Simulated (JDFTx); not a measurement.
**Single-point calculation at one volume of an equation of state, with input and output: HfN**

The run: single-point calculation at one volume of an equation of state of HfN (Fm-3m, 2 atoms in the cell). Method and program: Kohn-Sham DFT of a periodic cell, PBEsol, PseudoDojo-SR-PBEsol-0.4.1-standard, no spin polarisation (JDFTx 1.7.0 (patched build)).

The structure derives from an entry of the Crystallography Open Database. It belongs to a series of runs on one base structure; here: volume scaled by 0.98.

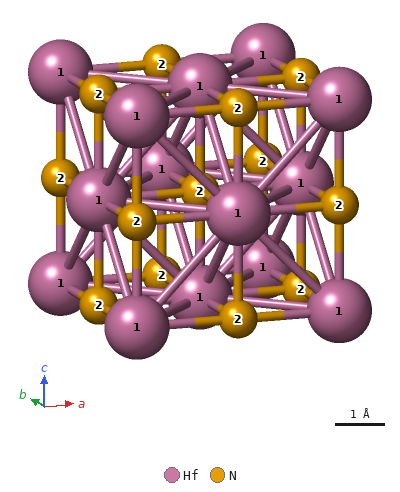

*The structure (ball-and-stick view of the cell 4 times as large as that of the calculation, set on its symmetry axes, seen slightly off an axis; atoms are numbered from 1 in the order of the input). An atom can appear more than once, as a periodic image.*

Near neighbours in the periodic cell (some may lie outside the picture): Hf has 12 Hf at 3.17 Å and 6 N at 2.24 Å; N has 6 Hf at 2.24 Å.

## Results in brief

- outcome: converged
- space group (tolerance 0.01 Å): Fm-3m (225)
- electrons treated: 17
- free energy: −1638.8035 eV
- Fermi energy: 19.083 eV
- gap on the k-point mesh: none (metallic)
- pressure: 3.04 GPa
- largest force (length of the vector): under 0.001 eV/Å
- hardware: 1 thread of Arm Neoverse V1, 24 GiB of memory available, shared host
- wall time: 62 s
- peak memory: 0.12 GiB

## Notes

Spin–orbit coupling is left out, which matters for Hf. The cell holds an odd number of electrons but the run has no spin polarisation.

## Input
```
lattice \
    0.0000000000     4.2346090459     4.2346090459 \
    4.2346090459     0.0000000000     4.2346090459 \
    4.2346090459     4.2346090459     0.0000000000
coords-type Lattice
ion Hf     0.0000000000     0.0000000000     0.0000000000 1
ion N      0.5000000000     0.5000000000     0.5000000000 1

ion-species pseudo/Hf.upf
ion-species pseudo/N.upf
elec-cutoff 42 336
elec-ex-corr gga-PBEsol
kpoint-folding 10 10 10
elec-smearing Fermi 0.0018374661
elec-n-bands 14
electronic-SCF nIterations 100 energyDiffThreshold 1e-09
electronic-minimize nIterations 30 energyDiffThreshold 1e-7
forces-output-coords Cartesian

dump-name run.$VAR
dump End Ecomponents EigStats BandEigs Kpoints Forces Stress ElecDensity Dtot KEdensity
```

Launched with:
```bash
jdftx -c 1 -i HfN.in -o HfN.out
```

## Output
```
*************** JDFTx 1.7.0 (patched build) ***************

Input parsed successfully to the following command list (including defaults):
[... the input with its defaults ...]

---------- Setting up symmetries ----------

Found 48 point-group symmetries of the bravais lattice
Found 48 space-group symmetries with basis
Applied RMS atom displacement 0 bohrs to make symmetries exact.

---------- Initializing the Grid ----------
R =
[            0      4.23461      4.23461  ]
[      4.23461            0      4.23461  ]
[      4.23461      4.23461            0  ]
unit cell volume = 151.869
G =
[  -0.741885   0.741885   0.741885  ]
[   0.741885  -0.741885   0.741885  ]
[   0.741885   0.741885  -0.741885  ]
Minimum fftbox size, Smin = [  52  52  52  ]
Chosen fftbox size, S = [  54  54  54  ]

---------- Initializing tighter grid for wavefunction operations ----------
R =
[            0      4.23461      4.23461  ]
[      4.23461            0      4.23461  ]
[      4.23461      4.23461            0  ]
unit cell volume = 151.869
G =
[  -0.741885   0.741885   0.741885  ]
[   0.741885  -0.741885   0.741885  ]
[   0.741885   0.741885  -0.741885  ]
Minimum fftbox size, Smin = [  36  36  36  ]
Chosen fftbox size, S = [  36  36  36  ]

---------- Exchange Correlation functional ----------
Initalized PBEsol GGA exchange.
Initalized PBEsol GGA correlation.

---------- Setting up pseudopotentials ----------
Width of ionic core gaussian charges (only for fluid interactions / plotting) set to 0

Reading pseudopotential file 'pseudo/Hf.upf':
  'Hf' pseudopotential, 'PBESOL' functional
  Generated using ONCVPSP code by D. R. Hamann
  12 valence electrons, 4 orbitals, 8 projectors, 1001 radial grid points, with lMax = 3
    5S    l: 0   occupation:  2.0   eigenvalue: -2.463722
    5P    l: 1   occupation:  6.0   eigenvalue: -1.307898
    5D    l: 2   occupation:  2.0   eigenvalue: -0.099752
    6S    l: 0   occupation:  2.0   eigenvalue: -0.188562
  Core radius for overlap checks: 2.38 bohrs.

Reading pseudopotential file 'pseudo/N.upf':
  'N' pseudopotential, 'PBESOL' functional
  Generated using ONCVPSP code by D. R. Hamann
  5 valence electrons, 2 orbitals, 4 projectors, 1001 radial grid points, with lMax = 1
    2S    l: 0   occupation:  2.0   eigenvalue: -0.678237
    2P    l: 1   occupation:  3.0   eigenvalue: -0.258576
  Core radius for overlap checks: 1.31 bohrs.

Initialized 2 species with 2 total atoms.

Folded 1 k-points by 10x10x10 to 1000 k-points.

---------- Setting up k-points, bands, fillings ----------
Reduced to 47 k-points under symmetry.
Computing the number of bands and number of electrons
Calculating initial fillings.
nElectrons:  17.000000   nBands: 14   nStates: 47

----- Setting up reduced wavefunction bases (one per k-point) -----
average nbasis = 1974.683 , ideal nbasis = 1974.412

---------- Setting up ewald sum ----------
Optimum gaussian width for ewald sums = 1.923286 bohr.
Real space sum over 1331 unit cells with max indices [  5  5  5  ]
Reciprocal space sum over 2197 terms with max indices [  6  6  6  ]

---------- Allocating electronic variables ----------
Initializing wave functions:  linear combination of atomic orbitals
Hf pseudo-atom occupations:   s ( 2 2 )  p ( 6 )  d ( 2 )
N pseudo-atom occupations:   s ( 2 )  p ( 3 )
	FillingsUpdate:  mu: +0.752968322  nElectrons: 17.000000
LCAOMinimize: Iter:   0  F: -60.0204101907372589  |grad|_K:  8.804e-03  alpha:  1.000e+00
	FillingsUpdate:  mu: +0.731130479  nElectrons: 17.000000
LCAOMinimize: Iter:   1  F: -60.1602083301739299  |grad|_K:  3.115e-03  alpha:  2.305e-01  linmin: -3.675e-01  cgtest:  8.832e-01
LCAOMinimize: Encountered beta<0, resetting CG.
[... 9 lines of inner loops ...]
LCAOMinimize: Encountered beta<0, resetting CG.
	FillingsUpdate:  mu: +0.725520931  nElectrons: 17.000000
LCAOMinimize: Iter:   6  F: -60.1761512376326024  |grad|_K:  6.170e-09  alpha:  3.021e-01  linmin: -1.868e-02  cgtest:  3.084e-02
LCAOMinimize: Converged (|Delta F|<1.000000e-06 for 2 iters).

-------- Electronic minimization -----------
Will mix electronic density at each iteration.
	FillingsUpdate:  mu: +0.725520931  nElectrons: 17.000000
	FillingsUpdate:  mu: +0.707718864  nElectrons: 17.000000
SCF: Cycle:  0   F: -60.221072351542340   dF: -4.492e-02   |Residual|: 7.697e-02   |deigs|: 1.804e-02
	FillingsUpdate:  mu: +0.703596709  nElectrons: 17.000000
SCF: Cycle:  1   F: -60.224496622177696   dF: -3.424e-03   |Residual|: 2.373e-02   |deigs|: 8.313e-03
	FillingsUpdate:  mu: +0.702331177  nElectrons: 17.000000
SCF: Cycle:  2   F: -60.224873033394609   dF: -3.764e-04   |Residual|: 1.293e-02   |deigs|: 4.324e-03
	FillingsUpdate:  mu: +0.701134623  nElectrons: 17.000000
SCF: Cycle:  3   F: -60.224916500017635   dF: -4.347e-05   |Residual|: 2.238e-03   |deigs|: 2.682e-03
	FillingsUpdate:  mu: +0.701353148  nElectrons: 17.000000
SCF: Cycle:  4   F: -60.224917471313901   dF: -9.713e-07   |Residual|: 1.016e-03   |deigs|: 6.011e-04
	FillingsUpdate:  mu: +0.701255271  nElectrons: 17.000000
SCF: Cycle:  5   F: -60.224917940971700   dF: -4.697e-07   |Residual|: 1.742e-04   |deigs|: 3.479e-04
	FillingsUpdate:  mu: +0.701259548  nElectrons: 17.000000
SCF: Cycle:  6   F: -60.224917960040628   dF: -1.907e-08   |Residual|: 1.035e-04   |deigs|: 2.345e-04
	FillingsUpdate:  mu: +0.701269818  nElectrons: 17.000000
SCF: Cycle:  7   F: -60.224917965283787   dF: -5.243e-09   |Residual|: 1.744e-05   |deigs|: 2.291e-04
	FillingsUpdate:  mu: +0.701269439  nElectrons: 17.000000
SCF: Cycle:  8   F: -60.224917965770871   dF: -4.871e-10   |Residual|: 7.514e-06   |deigs|: 1.851e-04
	FillingsUpdate:  mu: +0.701269106  nElectrons: 17.000000
SCF: Cycle:  9   F: -60.224917965900772   dF: -1.299e-10   |Residual|: 6.956e-06   |deigs|: 1.240e-04
SCF: Converged (|Delta E|<1.000000e-09 for 2 iters).

Setting wave functions to eigenvectors of Hamiltonian

# Stress tensor in Cartesian coordinates [Eh/a0^3]:
[ -0.000103174            0            0  ]
[            0 -0.000103174            0  ]
[            0            0 -0.000103174  ]

# Ionic positions in lattice coordinates:
ion Hf   0.000000000000000   0.000000000000000   0.000000000000000 1
ion N   0.500000000000000   0.500000000000000   0.500000000000000 1

# Forces in Cartesian coordinates:
force Hf  -0.000000000000000   0.000000000000000   0.000000000000000 1
force N  -0.000000000000000   0.000000000000000  -0.000000000000000 1

# Energy components:
   Eewald =      -53.4647724790408958
       EH =        6.6444800460491740
     Eloc =      -26.0825027978008848
      Enl =        1.6217205255365696
      Exc =      -17.3022438888685102
 Exc_core =        6.6327209481981670
       KE =       21.7259114082208704
-------------------------------------
     Etot =      -60.2246862377054981
       TS =        0.0002317281952730
-------------------------------------
        F =      -60.2249179659007723

IonicMinimize: Iter:   0  F: -60.224917965900772  |grad|_K:        nan
IonicMinimize: None of the convergence criteria satisfied after 0 iterations.

#--- Lowdin population analysis ---
# oxidation-state Hf +0.688
# oxidation-state N -0.637

Dumping 'run.eigStats' ...
	eMin: -1.599387 at state 0 ( [ +0.000000 +0.000000 +0.000000 ] spin 0 )
	HOMO: +0.699695 at state 25 ( [ +0.000000 +0.300000 -0.400000 ] spin 0 )
	mu  : +0.701269
	LUMO: +0.701825 at state 14 ( [ +0.000000 +0.100000 -0.100000 ] spin 0 )
	eMax: +1.095653 at state 45 ( [ +0.200000 +0.400000 -0.300000 ] spin 0 )
	HOMO-LUMO gap: +0.002131
	Optical gap  : +0.052132 at state 6 ( [ +0.000000 +0.100000 +0.100000 ] spin 0 )
Done!
```
